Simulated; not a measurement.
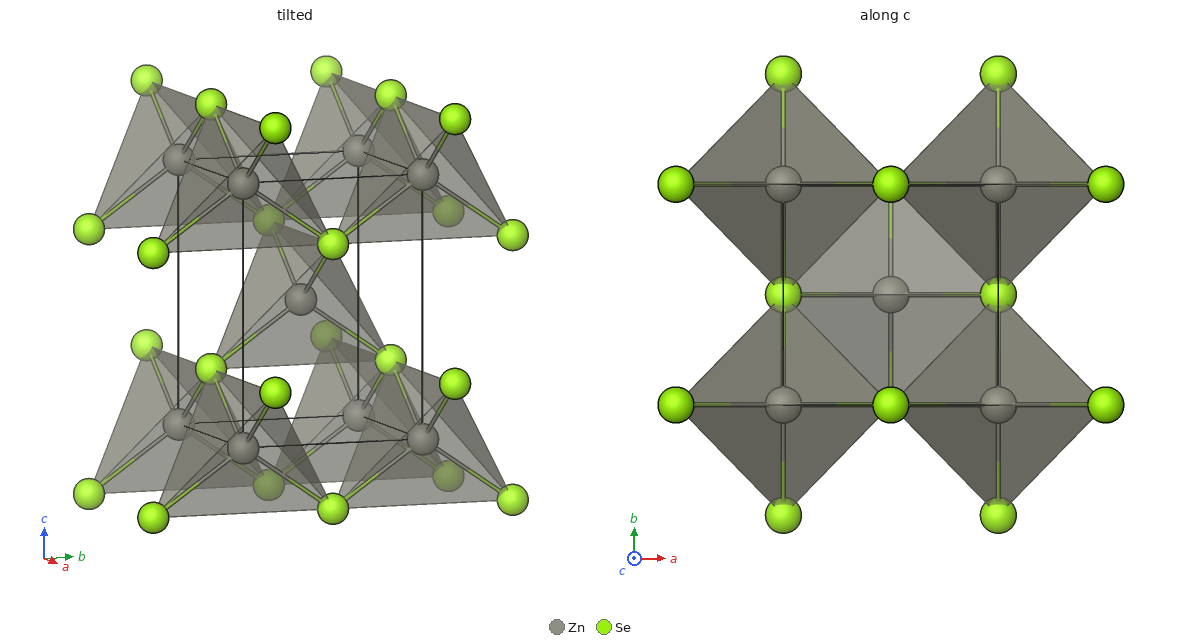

Drawn in the polyhedral manner and seen slightly off an axis and along the c axis. One conventional unit cell is outlined, and atoms on its boundary appear in each equivalent place. Some neighbours outside the box are added.

ZnSe, space group Imm2 (No. 44), a = 3.953 Å, b = 4.059 Å, c = 5.665 Å, α = 90.00°, β = 90.00°, γ = 90.00°. Origin of the cell: a structure as deposited in the Crystallography Open Database. The cell was then strained or its atoms displaced on purpose. A calculation with the program used it as input.

This one geometry was computed with an electronic-structure code (DFT, plane waves, PAW) at three levels of theory: PBE, HSE06 and r2SCAN. It was relaxed with r2SCAN and then strained.

**Which level gives the highest pressure at this volume, and what does that say about its equilibrium volume?**

Highest: PBE (2.2 GPa), which points to the largest equilibrium volume. Lowest, with the smallest volume: r2SCAN (0.0 GPa). Levels within 0.5 GPa of each other can't be told apart.

**How does the band gap change with the level of theory?**

PBE: a gap of 1.21 eV, direct; r2SCAN: a gap of 1.78 eV, direct; HSE06: a gap of 2.33 eV, direct.

**Collect the results in a table.**

| level | cutoff (eV) | k-mesh of the run's cell | gap (eV) | pressure (GPa) |
| --- | --- | --- | --- | --- |
| PBE | 420 | 8×8×8 | 1.21 | 2.2 |
| HSE06 | 420 | 6×6×6 | 2.33 | 1.3 |
| r2SCAN | 500 | 8×8×8 | 1.78 | 0.0 |

Gaps are taken on the k-mesh or band path of each run.

Wall times with 2 atoms in the input: PBE single point, 0.75 s; r2SCAN single point, 1.9 s; HSE06 single point, 20 s. They ran on 4 threads of AMD EPYC 9R45 (Zen 5). Launch command: `dft run input.yaml --threads 4 --pin off --max-ram 5529MiB --backend cpu --events-out ev --progress --plain --runs-dir out`. This isn't a like-for-like benchmark. The hosts were shared with other jobs. The program was a development build.
